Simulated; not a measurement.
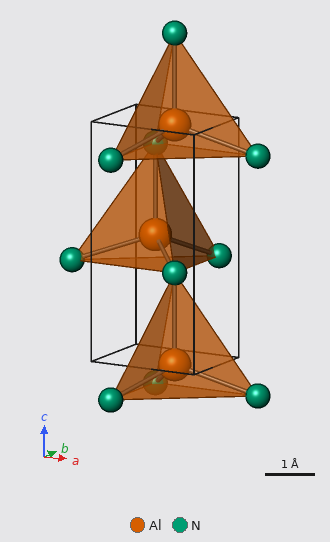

Figure 1. The starting structure (polyhedral view of the cell of the calculation, seen slightly off an axis; polyhedra are completed across the faces of the cell).

**Geometry relaxation, with input and output: AlN**

System: AlN (P6₃mc, 4 atoms in the cell).
Method: DFT, PBE, plane-wave PAW, default files, scalar-relativistic, frozen cores, no spin polarisation.

The structure derives from an entry of the Crystallography Open Database. It belongs to a series of runs on one base structure; here: ions relaxed at fixed cell.

## Output
```
Warning: output.stress: scf.convergence.dr2_threshold = 1e-7 eV (the SCF's general default) is looser than the 4e-10 eV advised for a printed stress (1e-10 eV for each atom of the cell: 4). What an SCF threshold leaves in a stress goes as its square root, and in the free energy as the threshold itself, and one threshold admits the most on a small cell: of the crystals measured, under no hybrid functional and no lock of the moments, on runs that ended without the residual-converged pass, on stresses that held no estimate of that error, the worst erred by over 100 MPa in a component at 1e-7 eV an atom and by under 5 at 1e-10. Every solve of this run answers to scf.convergence.dr2_threshold, and the tensor of one is reported: a single SCF on the reported geometry and on this run's grids (its basis.xc_grid and basis.ecutrho_ratio typed), with scf.convergence.dr2_threshold at 4e-10 eV or tighter, prints it and tightens no other solve. Else set scf.convergence.dr2_threshold to 4e-10 eV or tighter. The threshold is an SCF's pass mark: one that does not reach it within its budget of iterations ends unconverged, or closes short of it on a stop that the run arms, and scf.convergence.dr2_threshold's page says what that costs each kind of run
Engine: dft, x86_64-unknown-linux-gnu
Pseudopotentials: kind: paw
Pseudopotential: Al, paw, valence charge 3, recommended cutoff 420 eV (normal), Al.paw
Pseudopotential: N, paw, valence charge 5, recommended cutoff 420 eV (normal), N.paw
Functional definition: PBE
  parameter kappa = 0.804
  parameter beta = 0.06672455060314922
  exchange = pbe_x(kappa = kappa, mu = beta*pi^2/3)
  correlation = pbe_c(beta = beta)
Crystal: 4 atoms, lattice volume = 41.714 Å³
Basis set: ecut = 420 eV, 809 PW (Γ), exchange–correlation on 48×48×72 points (8 copies of the dense FFT grid, shifted against one another)
Bands: 12, of which v1, the nominal top of the filled ones, is band 8 counted from 1 (7 counted from 0)
Symmetry: 12 space group operations
Space group: P63mc (ITA 186), of the structure as read, at distance tolerance 3.5e-5 Å
k-points: 64 of 726 (time reversal used)
Non-local potential: Al, projectors of the file, l = 0: 2, l = 1: 2, l = 2: 1
Non-local potential: N, projectors of the file, l = 0: 2, l = 1: 2, l = 2: 1
PAW form: soft (Blöchl's): semilocal exchange-correlation on the pseudo side does not see the compensation charge
PAW one-centre angular grid: Al, 110 points (default); XC on 64 Gauss nodes
PAW one-centre angular grid: N, 110 points (default); XC on 64 Gauss nodes
Initial density: superposition of atomic densities (neutral atoms: chi_scale 0, normalization atom), corrected by the library's trained network
Initial wavefunctions: pseudopotential atomic-orbital guess
Functional: x = pbe(κ = 0.804, μ = 0.2195149727645171), c = pbe(β = 0.06672455060314922)
SCF iter   1: F=—  HF=-1848.496728 eV  |F-HF|=—  |Δ(HF+E_count)|=         —  Δρ=8.43e-4  dr2=1.50e-4  ethr=1.77e-3  ⟨swp⟩=6.2  Hψ=5179  notcnv=0
preconditioner: auto → none  [insulator: Δε(μ)=4.199 eV  Ē_g=13.144 eV  σ=0.020 eV  W_gap=1.00  n_scr=2 (ndim 8)  ℏωp=23.0 eV  f_vac=0.000  D(μ)=0.00/eV (n_scr^D=0)  ε∞_Penn≈4.1]
SCF iter   2: F=—  HF=-1848.496818 eV  |F-HF|=—  |Δ(HF+E_count)|=   9.03e-5  Δρ=4.00e-4  dr2=2.06e-5  ethr=9.37e-7  ⟨swp⟩=2.2  Hψ=1854  notcnv=0
iter 3 did not close the SCF: its close was put off for the readings that it lacked (scf_convergence_deferred on its scf_iter line)
SCF iter   3: F=-1848.496900 eV  HF=-1848.496897 eV  |F-HF|=2.58e-6  |Δ(HF+E_count)|=   7.91e-5  Δρ=7.78e-5  dr2=1.03e-6  ethr=1.29e-7  ⟨swp⟩=2.5  Hψ=1281  notcnv=0
iter 4 did not close the SCF: its close was put off for the readings that it lacked (scf_convergence_deferred on its scf_iter line)
SCF iter   4: F=-1848.496900 eV  HF=-1848.496900 eV  |F-HF|=1.29e-8  |Δ(HF+E_count)|=   2.89e-6  Δρ=8.97e-6  dr2=1.48e-8  ethr=6.41e-9  ⟨swp⟩=2.0  Hψ=1262  notcnv=0
iter 5 did not close the SCF: its close was put off for the readings that it lacked (scf_convergence_deferred on its scf_iter line)
SCF iter   5: F=-1848.496900 eV  HF=-1848.496900 eV  |F-HF|=1.80e-10  |Δ(HF+E_count)|=   1.50e-8  Δρ=1.46e-6  dr2=4.35e-10  ethr=9.22e-11  ⟨swp⟩=2.4  Hψ=1227  notcnv=0
SCF iter   6: F=-1848.496900 eV  HF=-1848.496900 eV  |F-HF|=1.05e-11  |Δ(HF+E_count)|=  2.84e-11  Δρ=2.01e-7  dr2=7.29e-12  ethr=2.72e-12  ⟨swp⟩=4.0  Hψ=3619  notcnv=0
SCF 1 converged in 6 iterations: F = -1848.496900 eV  dr2 = 7.29e-12
  greatest PAW one-centre occupation: 0.788 electrons in one spin orbital (limit 2), on the N atom at site 3 (counted from 0), in its partial waves of l = 0
relax step   1: F+E_penalty+E_count = -1848.49690025 eV  Δ(F+E_penalty+E_count) = +0.000e0 eV  max|allowed force component| = 7.872e-3 eV/Å  Δτ_max = 0.0000 Å  (6 SCF iters, dr2 threshold 1.00e-5 eV, accepted)
Initial density: handed on by an earlier stage of this run
Initial wavefunctions: those handed on with the density
iter 1 solved again at ethr=3.29e-11 eV; its pass at ethr=3.10e-3 eV (dr2=5.26e-9 eV) is discarded
SCF iter   1: F=—  HF=-1848.497098 eV  |F-HF|=—  |Δ(HF+E_count)|=         —  Δρ=6.74e-6  dr2=6.42e-9  ethr=3.29e-11  ⟨swp⟩=2.3  Hψ=3599  notcnv=0
preconditioner: auto → none  [insulator: Δε(μ)=4.203 eV  Ē_g=13.146 eV  σ=0.020 eV  W_gap=1.00  n_scr=2 (ndim 8)  ℏωp=23.0 eV  f_vac=0.000  D(μ)=0.00/eV (n_scr^D=0)  ε∞_Penn≈4.1]
SCF iter   2: F=—  HF=-1848.496900 eV  |F-HF|=—  |Δ(HF+E_count)|=   1.97e-4  Δρ=3.52e-6  dr2=2.15e-9  ethr=3.29e-11  ⟨swp⟩=4.3  Hψ=4191  notcnv=0
iter 3 did not close the SCF: its close was put off for the readings that it lacked (scf_convergence_deferred on its scf_iter line)
SCF iter   3: F=-1848.496900 eV  HF=-1848.496900 eV  |F-HF|=2.91e-10  |Δ(HF+E_count)|=  2.74e-10  Δρ=2.30e-6  dr2=8.33e-10  ethr=1.34e-11  ⟨swp⟩=1.0  Hψ=768  notcnv=0
iter 4 did not close the SCF: its close was put off for the readings that it lacked (scf_convergence_deferred on its scf_iter line)
SCF iter   4: F=-1848.496900 eV  HF=-1848.496900 eV  |F-HF|=1.43e-10  |Δ(HF+E_count)|=  2.10e-10  Δρ=1.40e-6  dr2=2.83e-10  ethr=5.21e-12  ⟨swp⟩=1.0  Hψ=768  notcnv=0
iter 5 did not close the SCF: its close was put off for the readings that it lacked (scf_convergence_deferred on its scf_iter line)
SCF iter   5: F=-1848.496900 eV  HF=-1848.496900 eV  |F-HF|=4.09e-11  |Δ(HF+E_count)|=  1.22e-10  Δρ=7.33e-7  dr2=7.69e-11  ethr=1.77e-12  ⟨swp⟩=1.0  Hψ=768  notcnv=0
SCF iter   6: F=-1848.496900 eV  HF=-1848.496900 eV  |F-HF|=1.14e-11  |Δ(HF+E_count)|=  3.43e-11  Δρ=3.95e-7  dr2=2.20e-11  ethr=1.00e-12  ⟨swp⟩=3.8  Hψ=2910  notcnv=0
SCF 2 converged in 6 iterations: F = -1848.496900 eV  dr2 = 2.20e-11
relax step   2: F+E_penalty+E_count = -1848.49690025 eV  Δ(F+E_penalty+E_count) = +1.592e-12 eV  max|allowed force component| = 7.871e-3 eV/Å  Δτ_max = 0.0000 Å  (6 SCF iters, accepted)
```

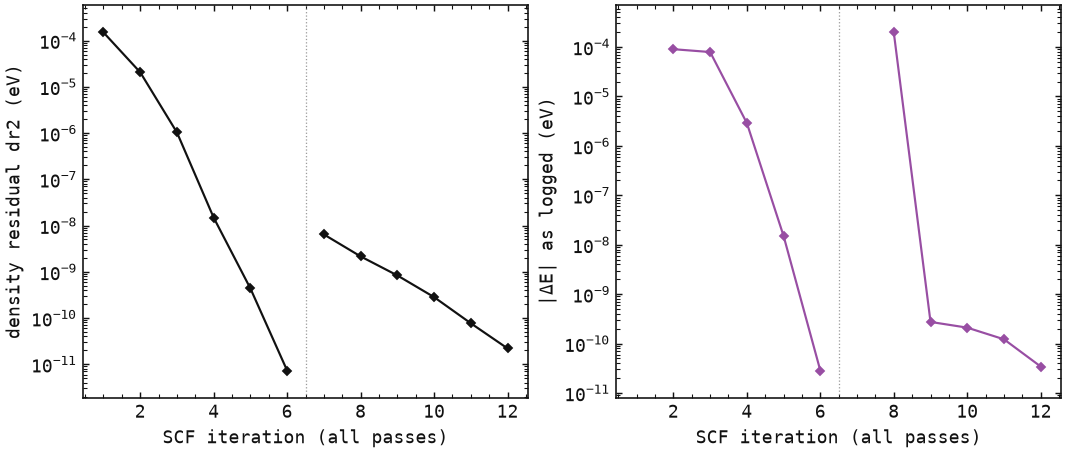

Figure 2. Convergence of the self-consistent field: density residual dr2 and size of the energy change against the SCF iteration. The dotted lines part the SCF passes of the relaxation: geometry steps, rejected trials and re-solves on a re-selected basis. The passes take 6 and 6 iterations.

```
NSCF: frozen V_eff on 64 k-points
the band table was solved once a step of the walk had ended and its energy, with any forces and stress, was formed, with the checks that follow a solve (4683 applications of the Hamiltonian). They found nothing against the state; the energy, forces and stress were not computed again (output.eigenvalues in the input reference)
SCF converged after 6 iterations
Free energy (F): -1848.496900 eV
Harris-Foulkes:  -1848.496900 eV  (|F-HF|=1.14e-11)
Internal energy: -1848.496900 eV  (E = F + TS)
E sigma→0 (E₀):  -1848.496900 eV
Fermi energy:    9.278207 eV
--- Per-component energies (eV) ---
  E_band       = 30.667863
  E_kinetic    = 319.136535
  E_local      = -447.856900  (includes V_loc(G=0)·N_el)
  E_nonlocal   = 110.878102
  E_hartree    = 155.565665
  E_xc         = -203.780020
  E_vxc        = -216.065507  (∫ρ·V_xc dr)
  E_paw        = -1190.348678  (= ΣΔE_a)
  E_vpaw       = -46.555888  (= ΣTr[D̂ρ^β])
  E_aug_tail   = 0.000194  (compensation charges beyond the density's cutoff)
  E_ewald      = -592.091798
  E_smearing   = -0.000000  (= −TS)
  E_closure    = 0.000000  (closes the sum)
  Σ components = -1848.496900   (vs F -1848.496900, Δ=0.00e0)
--- Forces (eV/Å), atoms counted from 1 ---
  atom   1  Al     0.00000000     0.00000000     0.00786104
  atom   2  Al     0.00000000     0.00000000     0.00786104
  atom   3  N      0.00000000     0.00000000    -0.00788051
  atom   4  N      0.00000000    -0.00000000    -0.00788051
  max |Σ_I F_I| component: 3.90e-5 eV/Å
--- Stress (GPa, compression-positive) ---
        4.177462       0.000000       0.000000
        0.000000       4.177462       0.000000
        0.000000       0.000000       4.032279
  P = ⅓ Tr σ = 4.1291 GPa (41.291 kbar)
--- PAW observables at the nuclei: V_zz in 10²¹ V/m², potentials from the cell's mean, atoms counted from 1 ---
  atom   1  Al V_zz =    +0.477940   η = 0.0000   by run symmetry: allowed   C_q = +1.6942 MHz
            electrostatic potential = -1231.338516 V   contact ρ = none
  atom   2  Al V_zz =    +0.477940   η = 0.0000   by run symmetry: allowed   C_q = +1.6942 MHz
            electrostatic potential = -1231.338516 V   contact ρ = none
  atom   3  N  V_zz =    -0.002921   η = 0.0000   by run symmetry: allowed   C_q = -0.0014 MHz
            electrostatic potential = -516.708768 V   contact ρ = none
  atom   4  N  V_zz =    -0.002921   η = 0.0000   by run symmetry: allowed   C_q = -0.0014 MHz
            electrostatic potential = -516.708768 V   contact ρ = none
--- Band table (eV; the first three rows and the last of 64) ---
  k-point 0: bands = ["-8.0168", "-5.8718", "1.1786", "6.3013", "6.3013", "6.9492", "6.9492", "7.1719", "11.3752", "13.8433", "17.7902", "18.3345"]
  k-point 1: bands = ["-7.9105", "-6.0787", "1.5490", "6.3426", "6.3426", "6.5680", "6.9032", "6.9032", "11.8714", "13.9100", "17.6149", "18.3022"]
  k-point 2: bands = ["-7.6024", "-6.5715", "2.5209", "5.2765", "6.4561", "6.4561", "6.7798", "6.7798", "12.8288", "13.9692", "17.3363", "18.3342"]
  k-point 63: bands = ["-5.4956", "-5.4956", "2.2233", "2.2233", "3.5135", "3.5135", "6.3562", "6.3562", "14.2254", "14.2254", "15.4089", "15.4089"]
--- Relaxed structure (2 steps of the walk, 2 accepted, 0 SCFs on fresh bases) ---
  F+E_penalty+E_count = -1848.49690025 eV   max|allowed force component| = 7.871e-3 eV/Å
  atoms:
    - { symbol: Al, position: [0.6666666666666666, 0.3333333333333333, 0.0] }
    - { symbol: Al, position: [0.3333333333333333, 0.6666666666666666, 0.49999999999999994] }
    - { symbol: N, position: [0.6666666666666666, 0.3333333333333333, 0.382] }
    - { symbol: N, position: [0.3333333333333333, 0.6666666666666666, 0.8819999999999999] }
--- Löwdin populations: 4 sites ---
  site symbol       q [e]
     0     Al      1.9011
     1     Al      1.9011
     2      N      6.0349
     3      N      6.0349
  spilling = 0.008000 (of n_electrons = 16.000000)
```

## File populations.tsv
```
# site	symbol	l	j	q
# orbitals = lowdin
# n_electrons = 16.000000
# spilling = 0.008000
0	Al	0_3S	-	0.556208
0	Al	1_3P	-	1.344883
1	Al	0_3S	-	0.556208
1	Al	1_3P	-	1.344883
2	N	0_2S	-	1.397582
2	N	1_2P	-	4.637330
3	N	0_2S	-	1.397582
3	N	1_2P	-	4.637330
```

## File rho_z.tsv
```
# z_ang	rho[e/angstrom^3]
# format = dft-planar-average/11
# lattice	3.110000000	0.000000000	0.000000000
# lattice	-1.555000000	2.693339006	0.000000000
# lattice	0.000000000	0.000000000	4.980000000
# sites	4
# site	13	1.555000000	0.897779669	0.000000000
# site	13	0.000000000	1.795559337	2.490000000
# site	7	1.555000000	0.897779669	1.902360000
# site	7	0.000000000	1.795559337	4.392360000
0.000000	3.692360e-1
0.138333	2.729883e-1
0.276667	2.052132e-1
0.415000	1.635809e-1
0.553333	1.444515e-1
0.691667	1.431631e-1
0.830000	1.558219e-1
0.968333	1.818078e-1
1.106667	2.250544e-1
1.245000	2.919326e-1
1.383333	3.882626e-1
1.521667	5.077841e-1
1.660000	6.214604e-1
1.798333	6.989109e-1
1.936667	7.281099e-1
2.075000	7.010269e-1
2.213333	6.144771e-1
2.351667	4.908925e-1
2.490000	3.692360e-1
2.628333	2.729883e-1
2.766667	2.052132e-1
2.905000	1.635809e-1
3.043333	1.444515e-1
3.181667	1.431631e-1
3.320000	1.558219e-1
3.458333	1.818078e-1
3.596667	2.250544e-1
3.735000	2.919326e-1
3.873333	3.882626e-1
4.011667	5.077841e-1
4.150000	6.214604e-1
4.288333	6.989109e-1
4.426667	7.281099e-1
4.565000	7.010269e-1
4.703333	6.144771e-1
4.841667	4.908925e-1
```

## File v_z.tsv
```
# z_ang	v_es[eV]	v_tot[eV]
# format = dft-planar-average/11
# xc	pbe
# density_cutoff_ev	1680
# datasets	Al=:simpson_from_first_knot:soft	N=:simpson_from_first_knot:soft
# lattice	3.110000000	0.000000000	0.000000000
# lattice	-1.555000000	2.693339006	0.000000000
# lattice	0.000000000	0.000000000	4.980000000
# sites	4
# site	13	1.555000000	0.897779669	0.000000000
# site	13	0.000000000	1.795559337	2.490000000
# site	7	1.555000000	0.897779669	1.902360000
# site	7	0.000000000	1.795559337	4.392360000
0.000000	1.880228e0	-1.041332e1
0.138333	2.944675e0	-8.500325e0
0.276667	3.383941e0	-7.074721e0
0.415000	3.822432e0	-5.584694e0
0.553333	4.662843e0	-3.898782e0
0.691667	5.985739e0	-2.297527e0
0.830000	7.519799e0	-8.149159e-1
0.968333	8.727284e0	1.479481e-1
1.106667	9.277799e0	2.822548e-1
1.245000	8.792734e0	-8.128339e-1
1.383333	7.028773e0	-3.352018e0
1.521667	4.305300e0	-6.801971e0
1.660000	1.180650e0	-1.053907e1
1.798333	-1.518421e0	-1.373291e1
1.936667	-2.996175e0	-1.567166e1
2.075000	-2.945426e0	-1.599460e1
2.213333	-1.662756e0	-1.481297e1
2.351667	1.741047e-1	-1.270496e1
2.490000	1.880228e0	-1.041332e1
2.628333	2.944675e0	-8.500325e0
2.766667	3.383941e0	-7.074721e0
2.905000	3.822432e0	-5.584694e0
3.043333	4.662843e0	-3.898782e0
3.181667	5.985739e0	-2.297527e0
3.320000	7.519799e0	-8.149159e-1
3.458333	8.727284e0	1.479481e-1
3.596667	9.277799e0	2.822548e-1
3.735000	8.792734e0	-8.128339e-1
3.873333	7.028773e0	-3.352018e0
4.011667	4.305300e0	-6.801971e0
4.150000	1.180650e0	-1.053907e1
4.288333	-1.518421e0	-1.373291e1
4.426667	-2.996175e0	-1.567166e1
4.565000	-2.945426e0	-1.599460e1
4.703333	-1.662756e0	-1.481297e1
4.841667	1.741047e-1	-1.270496e1
```

## Trajectory as extended XYZ (Å, eV, eV/Å), 2 frames, from step=1 to step=2
```
4
Lattice="3.1100 0.0000 0.0000 -1.5550 2.6933 0.0000 0.0000 0.0000 4.9800" Properties=species:S:1:pos:R:3:forces:R:3 step=1 energy=-1848.49690
Al    1.5550    0.8978    0.0000    0.0000   0.0000   0.0079
Al    0.0000    1.7956    2.4900    0.0000   0.0000   0.0079
N     1.5550    0.8978    1.9024    0.0000   0.0000  -0.0079
N     0.0000    1.7956    4.3924    0.0000   0.0000  -0.0079
4
Lattice="3.1100 0.0000 0.0000 -1.5550 2.6933 0.0000 0.0000 0.0000 4.9800" Properties=species:S:1:pos:R:3:forces:R:3 step=2 energy=-1848.49690
Al    1.5550    0.8978    0.0000    0.0000   0.0000   0.0079
Al    0.0000    1.7956    2.4900    0.0000   0.0000   0.0079
N     1.5550    0.8978    1.9024    0.0000   0.0000  -0.0079
N     0.0000    1.7956    4.3924    0.0000   0.0000  -0.0079
```

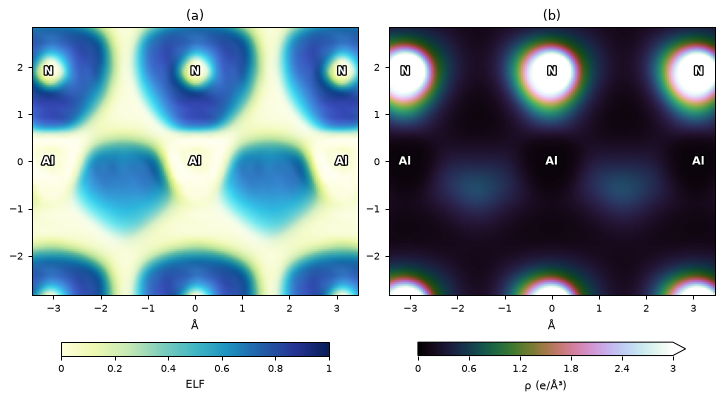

Figure 3. (a) ELF; (b) valence electron density on the (100) plane of the conventional cell. The plane passes through Al and N nuclei. Al–N (1.90 Å): ρ is about 0.67 e/Å³ halfway; the ELF is about 0.85 at the midpoint. Away from the nuclei the density in this plane falls to 0.08 e/Å³ at its lowest. The plotted fields are those of the smooth pseudo-waves, so they aren't physical inside the PAW spheres.

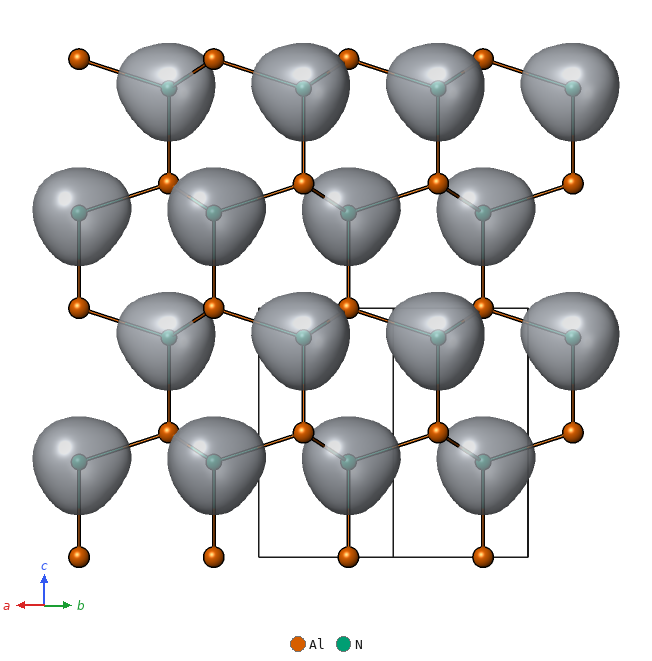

Figure 4. Isosurface of the valence electron density at 0.5 e/Å³ (grey), seen along [110]. Sticks mark near contacts. The outline is the cell set on symmetry axes. At this value the density breaks into separate islands; it holds about 60 % of the electrons treated as valence. On the grid the lowest density along these lines, outside the cores, is 0.57 e/Å³ (Al–N, 1.89 Å).

This output came from the following input.

## The input
```yaml
crystal:
  lattice:
    - [3.11, 0.0, 0.0]
    - [-1.555, 2.6933390058, 0.0]
    - [0.0, 0.0, 4.98]
  atoms:
    - { symbol: Al, position: [0.6666666667, 0.3333333333, 0.0] }
    - { symbol: Al, position: [0.3333333333, 0.6666666667, 0.5] }
    - { symbol: "N", position: [0.6666666667, 0.3333333333, 0.382] }
    - { symbol: "N", position: [0.3333333333, 0.6666666667, 0.882] }
kpoints:
  mp_grid: { grid: [11, 11, 6] }
scf:
  occupations: { method: fermi_dirac, width: 0.02 }
hamiltonian:
  xc: pbe
  pseudopotentials: { kind: paw, frozen_core: stored }
output:
  forces: true
  stress: true
  populations: true
  efg: { quadrupole_moments_barn: { Al: 0.1466, "N": 0.02044 } }
  write_density: true
  write_potential: true
  elf: true
  volumetric_format: npy
relax:
  f_tol: 0.02
  max_steps: 60
```

Launched with:
```bash
dft run input.yaml --threads 1 --pin off --max-ram 3072MiB --backend cpu --events-out ev --progress --plain --runs-dir out
```

## Key numbers

- outcome: converged
- space group (tolerance 0.01 Å): P6₃mc (186)
- electrons treated: 16
- free energy: −1848.4969 eV
- Fermi energy: 9.278 eV
- gap on the k-point mesh: 4.20 eV
- pressure: 4.13 GPa
- final volume: 41.71 Å³
- field gradient V_zz (10²¹ V/m²): Al 0.48, Al 0.48, N −0.0029, N −0.0029
- largest force (length of the vector) at the end, held atoms and coordinates included: 0.008 eV/Å
- final cell: a = 3.110 Å, b = 3.110 Å, c = 4.980 Å, α = 90.00°, β = 90.00°, γ = 120.00°
- hardware: 1 thread of Intel Xeon @ 2.50GHz (Skylake/Cascade Lake), 189 GiB of memory available, shared host
- wall time: 22 s
- peak memory: 0.37 GiB

The program warns: the SCF threshold is looser than advised for the printed stress.
